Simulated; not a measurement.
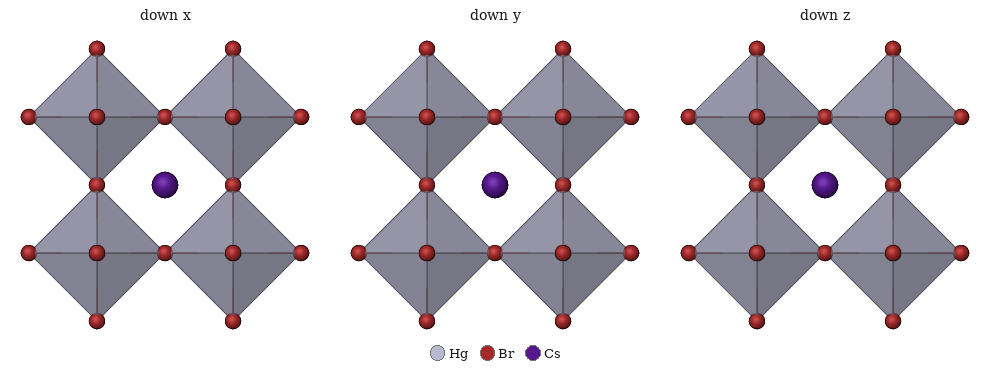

Blocks of 2 × 2 × 2 octahedra, seen down the three pseudocubic axes x, y and z (centre-to-centre directions).

CsHgBr₃: a calculation's input that goes back to an entry of the Crystallography Open Database (an earlier step may have relaxed or displaced it).

> Which atoms centre the octahedra, which link them, and which fill the cavities?

Hg at the centres, Br at the shared corners, Cs in the cavities: a perovskite-type framework of corner-sharing octahedra.

> Give the tilt system in Glazer's notation, with the angles.

The octahedra are not tilted (under 0.5° about every axis): a⁰a⁰a⁰.

> What are the Hg–Br–Hg angles?

Along x: 180.0°; along y: 180.0°; along z: 180.0°.

Timing: the PBE single point behind this (5 atoms in its input) took 50 s on one thread of Arm Neoverse V2. The host was shared, so the time is rough. The program was a development build.
